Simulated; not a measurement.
**Single-point calculation, with input and output: Ti (part 2 of 2)**

Continued. System: Ti (slab, 14 atoms in the cell). Method: DFT PBEsol, scalar-relativistic, plane waves, PAW, no spin polarisation; cutoff 420 eV, 12×5×1 k-mesh, Gaussian smearing of 0.1 eV. The structure derives from an entry of the Crystallography Open Database. It belongs to a series of runs on one base structure; here: (1 0 2) slab cut from the bulk.

Geometry of the input (Å; fractional positions):
```
2.9004  0.0000  0.0000
0.0000  6.8055  0.0000
0.0000  0.0000  26.2966
Ti 0.5000  0.5679  0.2852
Ti 0.0000  0.2495  0.3282
Ti 0.0000  0.8403  0.3496
Ti 0.5000  0.5220  0.3926
Ti 0.5000  0.1128  0.4141
Ti 0.0000  0.7944  0.4570
Ti 0.0000  0.3852  0.4785
Ti 0.5000  0.0669  0.5215
Ti 0.5000  0.6577  0.5430
Ti 0.0000  0.3393  0.5859
Ti 0.0000  0.9302  0.6074
Ti 0.5000  0.6118  0.6504
Ti 0.5000  0.2026  0.6718
Ti 0.0000  0.8842  0.7148
```

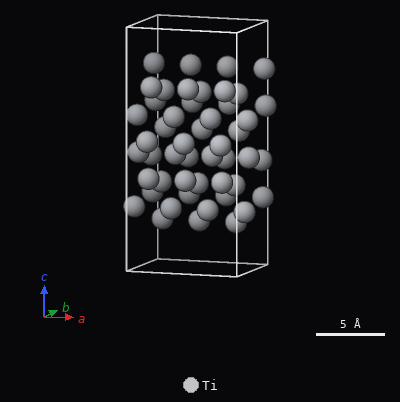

Figure 1. The input geometry (spheres-only view of the 3 × 1 repeat of the cell, with the vacuum cut short, seen slightly off an axis). An atom can appear more than once, as a periodic image.

Log, continued:
```
SCF iter   1: F=—  HF=-34628.747735 eV  |F-HF|=—  |Δ(HF+E_count)|=         —  Δρ=7.83e-3  dr2=7.68e-1  ethr=1.77e-3  p=-0.000 e·Å  D=-4.97e-12 V/Å  ΔV_dip=0.00 eV  dr2_dipole=2.32e-8  V_vac-E_F(+/−)=3.73/3.73 eV  ⟨swp⟩=9.6  Hψ=10221  notcnv=0
efield: sawtooth ramp at fractional position 0.9800 (placed from the atoms, in the widest stretch of the axis that holds none; the zero of the levels goes with the place), width 0.0400; the density the first Hamiltonian is built on has a dipole p = -0.000 e·Å; the dipole correction subtracts the counter field D = -4.97e-12 V/Å, which shifts the + side's vacuum level by +0.00 eV against the − side's; the planar-averaged density in the ramp window peaks in size at 7.7e-5 e/Å³
preconditioner: auto → LDOS  [metal: Δε(μ)=0.002 eV  Ē_g=2.231 eV  σ=0.100 eV  W_gap=0.01  n_scr=84 (ndim 8)  ℏωp=12.2 eV  f_vac=0.471  D(μ)=20.43/eV (n_scr^D=168)  β→1.0]
SCF iter   2: F=—  HF=-34628.695088 eV  |F-HF|=—  |Δ(HF+E_count)|=   5.26e-2  Δρ=4.66e-3  dr2=1.47e-1  ethr=4.57e-4  p=-0.000 e·Å  D=-1.12e-5 V/Å  ΔV_dip=0.00 eV  dr2_dipole=7.57e-6  V_vac-E_F(+/−)=3.66/3.66 eV  ⟨swp⟩=2.5  Hψ=3415  notcnv=0  defer=88
SCF iter   3: F=—  HF=-34628.677759 eV  |F-HF|=—  |Δ(HF+E_count)|=   1.73e-2  Δρ=1.02e-3  dr2=1.22e-2  ethr=8.75e-5  p=0.000 e·Å  D=9.03e-6 V/Å  ΔV_dip=-0.00 eV  dr2_dipole=4.45e-7  V_vac-E_F(+/−)=3.65/3.65 eV  ⟨swp⟩=2.1  Hψ=2957  notcnv=0  defer=88
SCF iter   4: F=—  HF=-34628.677652 eV  |F-HF|=—  |Δ(HF+E_count)|=   1.06e-4  Δρ=3.41e-4  dr2=9.24e-4  ethr=7.24e-6  p=-0.000 e·Å  D=-6.78e-7 V/Å  ΔV_dip=0.00 eV  dr2_dipole=2.05e-7  V_vac-E_F(+/−)=3.62/3.62 eV  ⟨swp⟩=2.3  Hψ=2625  notcnv=0  defer=88
SCF iter   5: F=—  HF=-34628.677775 eV  |F-HF|=—  |Δ(HF+E_count)|=   1.22e-4  Δρ=1.56e-4  dr2=2.16e-4  ethr=5.50e-7  p=0.000 e·Å  D=1.66e-6 V/Å  ΔV_dip=-0.00 eV  dr2_dipole=2.10e-7  V_vac-E_F(+/−)=3.61/3.61 eV  ⟨swp⟩=3.1  Hψ=3736  notcnv=0  defer=88
SCF iter   6: F=—  HF=-34628.677813 eV  |F-HF|=—  |Δ(HF+E_count)|=   3.84e-5  Δρ=4.55e-5  dr2=1.68e-5  ethr=1.29e-7  p=-0.000 e·Å  D=-2.29e-7 V/Å  ΔV_dip=0.00 eV  dr2_dipole=2.76e-8  V_vac-E_F(+/−)=3.60/3.60 eV  ⟨swp⟩=2.0  Hψ=2617  notcnv=0  defer=88
SCF iter   7: F=—  HF=-34628.677582 eV  |F-HF|=—  |Δ(HF+E_count)|=   2.31e-4  Δρ=1.73e-5  dr2=2.12e-6  ethr=9.97e-9  p=-0.000 e·Å  D=-1.43e-7 V/Å  ΔV_dip=0.00 eV  dr2_dipole=3.91e-10  V_vac-E_F(+/−)=3.60/3.60 eV  ⟨swp⟩=2.9  Hψ=3823  notcnv=0  defer=88
SCF iter   8: F=—  HF=-34628.677583 eV  |F-HF|=—  |Δ(HF+E_count)|=   7.29e-7  Δρ=4.84e-6  dr2=1.48e-7  ethr=1.26e-9  p=0.000 e·Å  D=1.88e-8 V/Å  ΔV_dip=-0.00 eV  dr2_dipole=3.20e-11  V_vac-E_F(+/−)=3.59/3.59 eV  ⟨swp⟩=2.9  Hψ=3796  notcnv=0  defer=88
SCF iter   9: F=-34628.677583 eV  HF=-34628.677583 eV  |F-HF|=3.57e-10  |Δ(HF+E_count)|=   1.22e-7  Δρ=1.80e-6  dr2=2.76e-8  ethr=5.95e-11  p=-0.000 e·Å  D=-3.00e-8 V/Å  ΔV_dip=0.00 eV  dr2_dipole=3.32e-12  V_vac-E_F(+/−)=3.59/3.59 eV  ⟨swp⟩=24.7  Hψ=16902  notcnv=0
SCF 1 converged in 9 iterations: F = -34628.677583 eV  dr2 = 2.76e-8
  greatest PAW one-centre occupation: 0.999 electrons in one spin orbital (limit 2), on the Ti atom at site 10 (counted from 0), in its partial waves of l = 0
WARN: The output density's exchange-correlation potential varies sharply where the density is thin. Do not read a vacuum level from v_tot or v_xc, or from such a field of the output density. On a cell that repeats whose density bears no net charge and no dipole along the vacuum's axis use v_es (v_loc + v_h of the components); under efield.dipole_correction with no amplitude use v_es + v_field, which holds any external_charges[].barrier, or the levels of the report's work_function block, which leave it out; under a non-zero efield.amplitude the vacuum is tilted and has no level; on a cell that repeats and bears such a dipole with no correction it is tilted too, and efield.dipole_correction with no amplitude gives each side of its ramp a level where efield: is served; in a cell that repeats whose density bears a net charge (total_charge, or a fill off its count) it is curved and has none; of a slab under crystal.periodic whose density bears no net charge use v_es, which has a level on each side, short of where the two are joined; of another it falls or rises all the way out and has none; of a slab beside external_charges read slab_vacuum_level instead, which it has where they leave it neutral. The grid or the basis barely resolves most such structure, and the values can differ between equally converged runs; as a rule a tighter scf.convergence.dr2_threshold does not remove it. Where the density itself ripples (under the LDA too) a higher basis.ecutwfc lessens it. The files hold the spikes' plane waves up to the density's cutoff. Files: v_tot_of_output_density and the like, and their columns of v_z.tsv (output.write_potential); v_xc_of_output_density and the like, and their columns of v_comp_z.tsv (output.write_potential_components). Measured: with its Gaussian average of σ = 0.25 Å subtracted twice, the exchange-correlation potential is over 0.1 eV at 1519 of the grid points where the equally averaged density (valence and model cores) is under 1e-3 e/Å³, and 0.927 eV at the most among them, at an averaged density of 6.2e-8 e/Å³. The input density's (outcome.potential() and, of a run that writes arrays, v_tot and v_xc) is over 0.1 eV, so measured, at 4 points of its own thin density, 0.128 eV at the most. See output.write_potential in the manual, Limitations
SCF converged after 9 iterations
Free energy (F): -34628.677583 eV
Harris-Foulkes:  -34628.677583 eV  (|F-HF|=3.57e-10)
Internal energy: -34628.568386 eV  (E = F + TS)
E sigma→0 (E₀):  -34628.622984 eV
Entropy (-TS):   -0.109196 eV (-7.800 meV/atom)
Fermi energy:    4.331909 eV
Dipole field:    D = 0.000001 V/Å  (p = 0.000004 e·Å, saw-weighted, corrected)
Work function:   Φ+ = 3.5943 eV   Φ− = 3.5944 eV
Levels:          The Fermi level and band energies are counted from a zero that moves with the ramp; work functions are not
--- Per-component energies (eV) ---
  E_band       = -3698.458323
  E_kinetic    = 3807.773027
  E_local      = -180560.492751  (includes V_loc(G=0)·N_el)
  E_nonlocal   = 137.254685
  E_hartree    = 88499.732691
  E_xc         = -1347.087514
  E_vxc        = -1692.115472  (∫ρ·V_xc dr)
  E_paw        = -14316.883514  (= ΣΔE_a)
  E_vpaw       = -2390.371759  (= ΣTr[D̂ρ^β])
  E_aug_tail   = 0.001494  (compensation charges beyond the density's cutoff)
  E_efield     = 0.000000  (sawtooth field / dipole correction)
  E_vefield    = 0.000000  (∫n·V_field dr)
  E_ewald      = 69149.182114
  E_core_change = 1.951380  (= ΣΔE_core)
  E_smearing   = -0.109196  (= −TS)
  E_closure    = 0.000000  (closes the sum)
  Σ components = -34628.677583   (vs F -34628.677583, Δ=0.00e0)
--- Forces (eV/Å), atoms counted from 1 ---
  atom   1  Ti     0.00000000    -0.00892071     0.86403830
  atom   2  Ti    -0.00000000     0.38702560    -0.16985283
  atom   3  Ti     0.00000000    -0.54060926     0.09336193
  atom   4  Ti    -0.00000000     0.26010296    -0.42384527
  atom   5  Ti    -0.00000000    -0.02243542    -0.28391492
  atom   6  Ti    -0.00000000    -0.14169611    -0.11254393
  atom   7  Ti    -0.00000000     0.16538441    -0.00555697
  atom   8  Ti     0.00000000    -0.16538760     0.00555203
  atom   9  Ti     0.00000000     0.14169995     0.11254605
  atom  10  Ti     0.00000000     0.02243762     0.28391981
  atom  11  Ti     0.00000000    -0.26010665     0.42384470
  atom  12  Ti    -0.00000000     0.54060267    -0.09336412
  atom  13  Ti     0.00000000    -0.38702042     0.16985291
  atom  14  Ti    -0.00000000     0.00892554    -0.86403867
  max |Σ_I F_I| component: 2.59e-6 eV/Å
--- Stress (GPa, compression-positive) ---
       -2.182756       0.000000      -0.000000
        0.000000      -2.154148      -0.109938
       -0.000000      -0.109938      -1.551278
  P = ⅓ Tr σ = -1.9627 GPa (-19.627 kbar)
--- Band table (eV; the first three rows and the last of 21) ---
  k-point 0: bands = ["-52.4206", "-52.4206", "-52.2217", "-52.2203", "-52.1623", "-52.1573", "-52.1167", "-52.0671", "-52.0369", "-52.0272", "-52.0202", "-52.0052", "-51.9970", "-51.9686", "-29.0242", "-29.0198", "-28.8738", "-28.8291", "-28.8052", "-28.7805", "-28.7456", "-28.7409", "-28.7011", "-28.7001", "-28.6534", "-28.6255", "-28.6065", "-28.5440", "-28.5414", "-28.5208", "-28.5206", "-28.4762", "-28.4005", "-28.3866", "-28.3671", "-28.3650", "-28.3549", "-28.3146", "-28.3126", "-28.3108", "-28.2867", "-28.2713", "-28.2596", "-28.2477", "-28.2375", "-28.2238", "-28.2020", "-28.2006", "-28.1952", "-28.1824", "-28.1745", "-28.1641", "-28.1478", "-28.1441", "-28.0984", "-28.0876", "-1.6303", "-0.8775", "0.1068", "1.0647", "1.2698", "1.2824", "1.5788", "1.6015", "1.8224", "1.8537", "2.0005", "2.1909", "2.2379", "2.4064", "2.8055", "3.1379", "3.3301", "3.4200", "3.6174", "3.7611", "3.8038", "3.8419", "3.9784", "4.2170", "4.2562", "4.3428", "4.4616", "4.6769", "4.7226", "4.7919", "4.7994", "4.9062", "4.9116", "4.9617", "4.9765", "5.0421", "5.0551", "5.1728", "5.2201", "5.2620", "5.2800", "5.2809", "5.3443", "5.3809", "5.4463"]
  k-point 1: bands = ["-52.4204", "-52.4204", "-52.2210", "-52.2200", "-52.1622", "-52.1580", "-52.1137", "-52.0700", "-52.0429", "-52.0388", "-52.0105", "-52.0034", "-51.9923", "-51.9681", "-29.0184", "-29.0146", "-28.8630", "-28.8377", "-28.8240", "-28.8009", "-28.7745", "-28.7294", "-28.7063", "-28.6858", "-28.6610", "-28.6136", "-28.5663", "-28.5602", "-28.5203", "-28.5201", "-28.5200", "-28.4650", "-28.3957", "-28.3818", "-28.3689", "-28.3631", "-28.3531", "-28.3349", "-28.3169", "-28.3146", "-28.2885", "-28.2836", "-28.2584", "-28.2526", "-28.2314", "-28.2092", "-28.2084", "-28.2029", "-28.1991", "-28.1862", "-28.1722", "-28.1540", "-28.1436", "-28.1403", "-28.1135", "-28.0908", "-1.4755", "-0.7367", "0.2153", "0.4900", "1.0113", "1.1467", "1.5170", "1.6648", "1.8160", "1.9324", "2.0425", "2.2089", "2.3863", "2.5328", "2.8678", "3.2248", "3.3221", "3.4519", "3.4873", "3.7183", "3.7580", "3.9304", "4.0429", "4.1129", "4.2942", "4.3542", "4.3980", "4.5790", "4.6896", "4.7264", "4.8262", "4.8471", "4.9664", "5.0216", "5.0512", "5.1032", "5.1058", "5.1428", "5.1946", "5.2619", "5.2868", "5.3528", "5.3846", "5.3937", "5.4119"]
  k-point 2: bands = ["-52.4200", "-52.4200", "-52.2199", "-52.2193", "-52.1620", "-52.1592", "-52.1051", "-52.0819", "-52.0508", "-52.0422", "-52.0080", "-52.0033", "-51.9813", "-51.9686", "-29.0069", "-29.0051", "-28.8641", "-28.8593", "-28.8365", "-28.8104", "-28.7840", "-28.7414", "-28.7204", "-28.6845", "-28.6540", "-28.5860", "-28.5684", "-28.5546", "-28.5190", "-28.5190", "-28.4635", "-28.4422", "-28.4150", "-28.3781", "-28.3623", "-28.3539", "-28.3497", "-28.3426", "-28.3250", "-28.3222", "-28.3065", "-28.2759", "-28.2645", "-28.2501", "-28.2463", "-28.2275", "-28.2128", "-28.2052", "-28.1981", "-28.1682", "-28.1622", "-28.1545", "-28.1536", "-28.1295", "-28.1216", "-28.1002", "-1.0281", "-0.3843", "-0.2839", "0.2540", "0.5959", "1.0013", "1.4176", "1.6106", "1.7139", "1.9180", "2.1483", "2.3270", "2.5560", "2.6260", "3.0297", "3.1767", "3.3422", "3.5009", "3.5678", "3.7184", "3.7629", "3.8581", "3.9980", "4.0301", "4.2721", "4.2898", "4.4683", "4.5874", "4.6456", "4.6724", "4.7305", "4.8441", "4.9307", "4.9894", "5.0832", "5.0967", "5.1712", "5.1767", "5.2067", "5.2310", "5.2522", "5.3535", "5.3698", "5.4042", "5.4472"]
  k-point 20: bands = ["-52.3723", "-52.3723", "-52.1725", "-52.1725", "-52.1086", "-52.1086", "-52.0202", "-52.0202", "-52.0068", "-52.0068", "-51.9760", "-51.9760", "-51.9654", "-51.9654", "-28.9573", "-28.9573", "-28.9142", "-28.9142", "-28.8409", "-28.8409", "-28.7873", "-28.7873", "-28.7368", "-28.7368", "-28.7163", "-28.7163", "-28.6825", "-28.6825", "-28.6530", "-28.6530", "-28.6292", "-28.6292", "-28.6123", "-28.6123", "-28.5490", "-28.5490", "-28.4618", "-28.4618", "-28.4246", "-28.4246", "-28.4083", "-28.4083", "-28.3587", "-28.3587", "-28.3381", "-28.3381", "-28.3151", "-28.3151", "-28.2864", "-28.2864", "-28.2389", "-28.2389", "-28.2199", "-28.2199", "-28.1835", "-28.1835", "1.8322", "1.8322", "2.0138", "2.0138", "2.1983", "2.1983", "2.2953", "2.2953", "2.3482", "2.3482", "2.4925", "2.4925", "2.7402", "2.7402", "2.9616", "2.9616", "3.1172", "3.1172", "3.4458", "3.4458", "3.5591", "3.5591", "3.7107", "3.7107", "3.9928", "3.9928", "4.2590", "4.2590", "4.3176", "4.3176", "4.4937", "4.4937", "4.7031", "4.7031", "4.8015", "4.8015", "4.9361", "4.9361", "5.0712", "5.0712", "5.2254", "5.2254", "5.5208", "5.5208", "5.6084"]
```

Key numbers:

```tsv
quantity	value
outcome	converged
electrons treated	168
free energy	−34628.6776 eV
work function, top face	3.59 eV
work function, bottom face	3.59 eV
Fermi energy	4.332 eV
gap on the k-point mesh	none (metallic)
work function (upper face)	3.59 eV
largest force (length of the vector)	0.864 eV/Å
hardware	2 threads of Intel Xeon (Emerald Rapids), 32 GiB of memory available, shared host
wall time	44 s (CPU time 87 s)
peak memory	1.4 GiB
```

Notes:

Warnings of the run: the exchange-correlation potential is rough where the density is thin.
